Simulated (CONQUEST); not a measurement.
ZrO2: molecular dynamics (part 2 of 3)

The same run, continued: ZrO2 (Fm-3m, 6 atoms in the cell); Kohn-Sham DFT of a periodic cell, RPBE, PseudoDojo NC LDA, no spin polarisation (CONQUEST 1.3); 5×5×4 k-mesh, fermi-dirac of 0.027 eV. The structure derives from a Materials Project entry.

Geometry of the input (Å; fractional positions):
```
3.5993  0.0000  0.0000
0.0000  3.5993  0.0000
0.0000  0.0000  5.0901
Zr 0.0000  0.0000  0.0000
Zr 0.5000  0.5000  0.5000
O  0.0000  0.5000  0.2500
O  0.5000  0.0000  0.7500
O  0.0000  0.5000  0.7500
O  0.5000  0.0000  0.2500
```

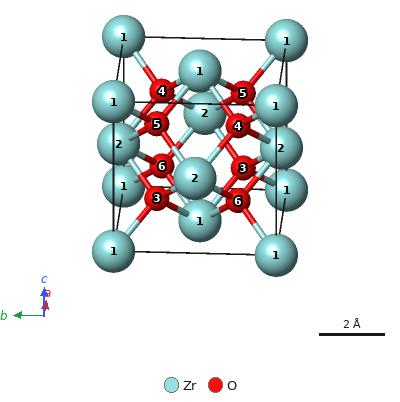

*The structure as given in the input (ball-and-stick view of the cell 2 times as large as that of the calculation, set on its symmetry axes, seen at an oblique angle; atoms are numbered from 1 in the order of the input).*

**Log, continued**
```
    MD step:      4 KE:         0.00236925 Ha IntEnergy:        -168.17660861 Ha TotalEnergy:        -168.17423936 Ha
    Ionic temperature       :     83.12895195 K
    Maximum force:               0.00974925 Ha/a0
    Force Residual:              0.00894585 Ha/a0
    Energy change:               0.00019339 Ha
    Conserved quantity H'   :   -168.17423936 Ha
    Components of conserved quantity
    Kinetic energy          :      0.00236925 Ha
    Potential energy        :   -168.17660861 Ha

      Simulation cell dimensions:     6.8016 a0 x     6.8016 a0 x     9.6190 a0

      Atomic coordinates (a0)
         Atom         X         Y         Z  Species
            1    6.8003    0.0016    0.0043        1
            2    3.4029    3.3978    4.7947        1
            3    0.0170    3.4141    2.4404        2
            4    3.4043    6.7819    7.2013        2
            5    6.7849    3.4155    7.2314        2
            6    3.3931    6.8015    2.4252        2
    get_T_and_KE: KE:     0.002369 Ha
    get_T_and_KE: T:     83.127818 K
    get_P_and_stress:  P:    15.395772 GPa
    get_P_and_stress: PV:     0.000000 Ha
    write_md_data: starting

    md_run: iteration     5
    integrate_pt: first call
    update_pos_and_box: starting

    Screened ion int: energy:    -124.918025454826 Ha

      PulayMixSC: Starting Pulay mixing, A_up =  0.500 A_dn =  0.500
      PulayMixSC: Spin non-polarised calculation.
      PulayMixSC: with wave dependent metric, q1 =  0.100
          Harris-Foulkes Energy            :      -168.176406672420001 Ha
      PulayMixSC: Pulay iteration     1 residual:              0.27047E-04
          Harris-Foulkes Energy            :      -168.176406744517720 Ha
      PulayMixSC: Pulay iteration     2 residual:              0.27496E-04
          Harris-Foulkes Energy            :      -168.176404483913984 Ha
      PulayMixSC: Pulay iteration     3 residual:              0.79984E-05
      PulayMixSC: Reached SCF tolerance of  0.79984E-05 after      3 iterations
      | Number of electrons      =        48.000045
      |* Harris-Foulkes energy   =      -168.176404483913984 Ha
      |* DFT total energy        =      -168.176403952303588 Ha

      force: Maximum force :        0.01131168(Ha/a0) on atom         4 in y direction
      force: Force Residual:        0.01064567 Ha/a0
      force: Total stress:        -16.75004669   -17.30606870   -11.47917599 GPa
      force: Average pressure:     15.17843046 GPa

      get_E_and_F: Change in energy during last step of electronic optimisation:  0.22606E-05
    integrate_pt: second call

    MD step:      5 KE:         0.00217338 Ha IntEnergy:        -168.17640448 Ha TotalEnergy:        -168.17423110 Ha
    Ionic temperature       :     76.25663507 K
    Maximum force:               0.01131168 Ha/a0
    Force Residual:              0.01064567 Ha/a0
    Energy change:               0.00020412 Ha
    Conserved quantity H'   :   -168.17423110 Ha
    Components of conserved quantity
    Kinetic energy          :      0.00217338 Ha
    Potential energy        :   -168.17640448 Ha

      Simulation cell dimensions:     6.8016 a0 x     6.8016 a0 x     9.6190 a0

      Atomic coordinates (a0)
         Atom         X         Y         Z  Species
            1    6.8000    0.0020    0.0052        1
            2    3.4033    3.3971    4.7910        1
            3    0.0204    3.4168    2.4491        2
            4    3.4048    6.7781    7.1987        2
            5    6.7816    3.4183    7.2363        2
            6    3.3918    6.8016    2.4296        2
    get_T_and_KE: KE:     0.002173 Ha
    get_T_and_KE: T:     76.254436 K
    get_P_and_stress:  P:    15.274223 GPa
    get_P_and_stress: PV:     0.000000 Ha
    write_md_data: starting

    md_run: iteration     6
    integrate_pt: first call
    update_pos_and_box: starting

    Screened ion int: energy:    -124.917469384170 Ha

      PulayMixSC: Starting Pulay mixing, A_up =  0.500 A_dn =  0.500
      PulayMixSC: Spin non-polarised calculation.
      PulayMixSC: with wave dependent metric, q1 =  0.100
          Harris-Foulkes Energy            :      -168.176217524015556 Ha
      PulayMixSC: Pulay iteration     1 residual:              0.23784E-04
          Harris-Foulkes Energy            :      -168.176217663832261 Ha
      PulayMixSC: Pulay iteration     2 residual:              0.28128E-04
          Harris-Foulkes Energy            :      -168.176215522345103 Ha
      PulayMixSC: Pulay iteration     3 residual:              0.55681E-05
      PulayMixSC: Reached SCF tolerance of  0.55681E-05 after      3 iterations
      | Number of electrons      =        48.000041
      |* Harris-Foulkes energy   =      -168.176215522345103 Ha
      |* DFT total energy        =      -168.176215328096760 Ha

      force: Maximum force :        0.01259996(Ha/a0) on atom         4 in y direction
      force: Force Residual:        0.01191899 Ha/a0
      force: Total stress:        -16.64810899   -17.19878989   -11.46270495 GPa
      force: Average pressure:     15.10320128 GPa

      get_E_and_F: Change in energy during last step of electronic optimisation:  0.21415E-05
    integrate_pt: second call

    MD step:      6 KE:         0.00199207 Ha IntEnergy:        -168.17621552 Ha TotalEnergy:        -168.17422345 Ha
    Ionic temperature       :     69.89504965 K
    Maximum force:               0.01259996 Ha/a0
    Force Residual:              0.01191899 Ha/a0
    Energy change:               0.00018896 Ha
    Conserved quantity H'   :   -168.17422345 Ha
    Components of conserved quantity
    Kinetic energy          :      0.00199207 Ha
    Potential energy        :   -168.17621552 Ha

      Simulation cell dimensions:     6.8016 a0 x     6.8016 a0 x     9.6190 a0

      Atomic coordinates (a0)
         Atom         X         Y         Z  Species
            1    6.7996    0.0024    0.0061        1
            2    3.4038    3.3964    4.7874        1
            3    0.0232    3.4191    2.4578        2
            4    3.4051    6.7750    7.1965        2
            5    6.7788    3.4206    7.2415        2
            6    3.3907    0.0002    2.4335        2
    get_T_and_KE: KE:     0.001992 Ha
    get_T_and_KE: T:     69.891358 K
    get_P_and_stress:  P:    15.191001 GPa
    get_P_and_stress: PV:     0.000000 Ha
    write_md_data: starting

    md_run: iteration     7
    integrate_pt: first call
    update_pos_and_box: starting

    Screened ion int: energy:    -124.916857774207 Ha

      PulayMixSC: Starting Pulay mixing, A_up =  0.500 A_dn =  0.500
      PulayMixSC: Spin non-polarised calculation.
      PulayMixSC: with wave dependent metric, q1 =  0.100
          Harris-Foulkes Energy            :      -168.176058946667439 Ha
      PulayMixSC: Pulay iteration     1 residual:              0.23330E-04
          Harris-Foulkes Energy            :      -168.176058784545717 Ha
      PulayMixSC: Pulay iteration     2 residual:              0.21330E-04
          Harris-Foulkes Energy            :      -168.176057479591691 Ha
      PulayMixSC: Pulay iteration     3 residual:              0.79605E-05
      PulayMixSC: Reached SCF tolerance of  0.79605E-05 after      3 iterations
      | Number of electrons      =        48.000040
      |* Harris-Foulkes energy   =      -168.176057479591691 Ha
      |* DFT total energy        =      -168.176056931181677 Ha

      force: Maximum force :        0.01370747(Ha/a0) on atom         4 in y direction
      force: Force Residual:        0.01318714 Ha/a0
      force: Total stress:        -16.62092438   -17.12218184   -11.40724999 GPa
      force: Average pressure:     15.05011874 GPa

      get_E_and_F: Change in energy during last step of electronic optimisation:  0.13050E-05
    integrate_pt: second call

    MD step:      7 KE:         0.00184370 Ha IntEnergy:        -168.17605748 Ha TotalEnergy:        -168.17421378 Ha
    Ionic temperature       :     64.68904373 K
    Maximum force:               0.01370747 Ha/a0
    Force Residual:              0.01318714 Ha/a0
    Energy change:               0.00015804 Ha
    Conserved quantity H'   :   -168.17421378 Ha
    Components of conserved quantity
    Kinetic energy          :      0.00184370 Ha
    Potential energy        :   -168.17605748 Ha

      Simulation cell dimensions:     6.8016 a0 x     6.8016 a0 x     9.6190 a0

      Atomic coordinates (a0)
         Atom         X         Y         Z  Species
            1    6.7993    0.0028    0.0070        1
            2    3.4043    3.3957    4.7839        1
            3    0.0254    3.4209    2.4664        2
            4    3.4052    6.7726    7.1946        2
            5    6.7765    3.4222    7.2471        2
            6    3.3900    0.0005    2.4368        2
    get_T_and_KE: KE:     0.001844 Ha
    get_T_and_KE: T:     64.683870 K
    get_P_and_stress:  P:    15.131376 GPa
    get_P_and_stress: PV:     0.000000 Ha
    write_md_data: starting

    md_run: iteration     8
    integrate_pt: first call
    update_pos_and_box: starting

    Screened ion int: energy:    -124.916201365239 Ha

      PulayMixSC: Starting Pulay mixing, A_up =  0.500 A_dn =  0.500
      PulayMixSC: Spin non-polarised calculation.
      PulayMixSC: with wave dependent metric, q1 =  0.100
          Harris-Foulkes Energy            :      -168.175950973050902 Ha
      PulayMixSC: Pulay iteration     1 residual:              0.24137E-04
          Harris-Foulkes Energy            :      -168.175951493285936 Ha
      PulayMixSC: Pulay iteration     2 residual:              0.29350E-04
          Harris-Foulkes Energy            :      -168.175949171858093 Ha
      PulayMixSC: Pulay iteration     3 residual:              0.53231E-05
      PulayMixSC: Reached SCF tolerance of  0.53231E-05 after      3 iterations
      | Number of electrons      =        48.000036
      |* Harris-Foulkes energy   =      -168.175949171858093 Ha
      |* DFT total energy        =      -168.175949035165615 Ha

      force: Maximum force :        0.01383218(Ha/a0) on atom         4 in y direction
      force: Force Residual:        0.01366861 Ha/a0
      force: Total stress:        -16.58525630   -16.90463586   -11.41252284 GPa
      force: Average pressure:     14.96747167 GPa

      get_E_and_F: Change in energy during last step of electronic optimisation:  0.23214E-05
    integrate_pt: second call

    MD step:      8 KE:         0.00174547 Ha IntEnergy:        -168.17594917 Ha TotalEnergy:        -168.17420370 Ha
    Ionic temperature       :     61.24267743 K
    Maximum force:               0.01383218 Ha/a0
    Force Residual:              0.01366861 Ha/a0
    Energy change:               0.00010831 Ha
    Conserved quantity H'   :   -168.17420370 Ha
    Components of conserved quantity
    Kinetic energy          :      0.00174547 Ha
    Potential energy        :   -168.17594917 Ha

      Simulation cell dimensions:     6.8016 a0 x     6.8016 a0 x     9.6190 a0

      Atomic coordinates (a0)
         Atom         X         Y         Z  Species
            1    6.7989    0.0032    0.0077        1
            2    3.4048    3.3950    4.7804        1
            3    0.0270    3.4222    2.4750        2
            4    3.4051    6.7710    7.1932        2
            5    6.7749    3.4232    7.2532        2
            6    3.3897    0.0010    2.4394        2
    get_T_and_KE: KE:     0.001745 Ha
    get_T_and_KE: T:     61.236088 K
    get_P_and_stress:  P:    15.044398 GPa
    get_P_and_stress: PV:     0.000000 Ha
    write_md_data: starting

    md_run: iteration     9
    integrate_pt: first call
    update_pos_and_box: starting

    Screened ion int: energy:    -124.915503828063 Ha

      PulayMixSC: Starting Pulay mixing, A_up =  0.500 A_dn =  0.500
      PulayMixSC: Spin non-polarised calculation.
      PulayMixSC: with wave dependent metric, q1 =  0.100
          Harris-Foulkes Energy            :      -168.175900496845259 Ha
      PulayMixSC: Pulay iteration     1 residual:              0.21953E-04
          Harris-Foulkes Energy            :      -168.175900374773988 Ha
      PulayMixSC: Pulay iteration     2 residual:              0.18891E-04
          Harris-Foulkes Energy            :      -168.175899418960114 Ha
      PulayMixSC: Pulay iteration     3 residual:              0.79300E-05
      PulayMixSC: Reached SCF tolerance of  0.79300E-05 after      3 iterations
      | Number of electrons      =        48.000035
      |* Harris-Foulkes energy   =      -168.175899418960114 Ha
      |* DFT total energy        =      -168.175898869437049 Ha

      force: Maximum force :        0.01417278(Ha/a0) on atom         4 in y direction
      force: Force Residual:        0.01430774 Ha/a0
      force: Total stress:        -16.51513031   -16.91843167   -11.54548518 GPa
      force: Average pressure:     14.99301572 GPa

      get_E_and_F: Change in energy during last step of electronic optimisation:  0.95581E-06
    integrate_pt: second call

    MD step:      9 KE:         0.00170739 Ha IntEnergy:        -168.17589942 Ha TotalEnergy:        -168.17419203 Ha
    Ionic temperature       :     59.90660810 K
    Maximum force:               0.01417278 Ha/a0
    Force Residual:              0.01430774 Ha/a0
    Energy change:               0.00004975 Ha
    Conserved quantity H'   :   -168.17419203 Ha
    Components of conserved quantity
    Kinetic energy          :      0.00170739 Ha
    Potential energy        :   -168.17589942 Ha

      Simulation cell dimensions:     6.8016 a0 x     6.8016 a0 x     9.6190 a0

      Atomic coordinates (a0)
         Atom         X         Y         Z  Species
            1    6.7985    0.0037    0.0083        1
            2    3.4053    3.3943    4.7770        1
            3    0.0278    3.4230    2.4837        2
            4    3.4047    6.7703    7.1922        2
            5    6.7739    3.4235    7.2596        2
            6    3.3898    0.0016    2.4414        2
    get_T_and_KE: KE:     0.001707 Ha
    get_T_and_KE: T:     59.898638 K
    get_P_and_stress:  P:    15.068262 GPa
    get_P_and_stress: PV:     0.000000 Ha
    write_md_data: starting

    md_run: iteration    10
    integrate_pt: first call
    update_pos_and_box: starting

    Screened ion int: energy:    -124.914764770873 Ha

      PulayMixSC: Starting Pulay mixing, A_up =  0.500 A_dn =  0.500
      PulayMixSC: Spin non-polarised calculation.
      PulayMixSC: with wave dependent metric, q1 =  0.100
          Harris-Foulkes Energy            :      -168.175913379091384 Ha
      PulayMixSC: Pulay iteration     1 residual:              0.24724E-04
          Harris-Foulkes Energy            :      -168.175914066404204 Ha
      PulayMixSC: Pulay iteration     2 residual:              0.29869E-04
          Harris-Foulkes Energy            :      -168.175911673963981 Ha
      PulayMixSC: Pulay iteration     3 residual:              0.54433E-05
      PulayMixSC: Reached SCF tolerance of  0.54433E-05 after      3 iterations
      | Number of electrons      =        48.000032
      |* Harris-Foulkes energy   =      -168.175911673963981 Ha
      |* DFT total energy        =      -168.175911548470083 Ha

      force: Maximum force :        0.01410063(Ha/a0) on atom         4 in y direction
      force: Force Residual:        0.01440279 Ha/a0
      force: Total stress:        -16.54869936   -16.98028101   -11.67647870 GPa
      force: Average pressure:     15.06848636 GPa

      get_E_and_F: Change in energy during last step of electronic optimisation:  0.23924E-05
    integrate_pt: second call

    MD step:     10 KE:         0.00173203 Ha IntEnergy:        -168.17591167 Ha TotalEnergy:        -168.17417965 Ha
    Ionic temperature       :     60.77096016 K
    Maximum force:               0.01410063 Ha/a0
    Force Residual:              0.01440279 Ha/a0
    Energy change:              -0.00001226 Ha
    Conserved quantity H'   :   -168.17417965 Ha
    Components of conserved quantity
    Kinetic energy          :      0.00173203 Ha
    Potential energy        :   -168.17591167 Ha

      Simulation cell dimensions:     6.8016 a0 x     6.8016 a0 x     9.6190 a0

      Atomic coordinates (a0)
         Atom         X         Y         Z  Species
            1    6.7981    0.0042    0.0088        1
            2    3.4057    3.3937    4.7736        1
            3    0.0280    3.4233    2.4925        2
            4    3.4040    6.7704    7.1917        2
            5    6.7737    3.4232    7.2666        2
            6    3.3903    0.0022    2.4427        2
    get_T_and_KE: KE:     0.001732 Ha
    get_T_and_KE: T:     60.762155 K
    get_P_and_stress:  P:    15.144817 GPa
    get_P_and_stress: PV:     0.000000 Ha
    write_md_data: starting

    BIBLIOGRAPHY: Please consider citing the following references in the conquest.bib file

    CONQUEST:         Bowler2002pt, Miyazaki2004, Nakata2020
    Basis:            Bowler2019
    DM:               Bowler:2006xr
    Pseudopotentials: Hamann2013, Bowler2019
    MD:               Arita2014,
    XC functional:    Hammer1999

    Warnings written to file Conquest_warnings; please check
```
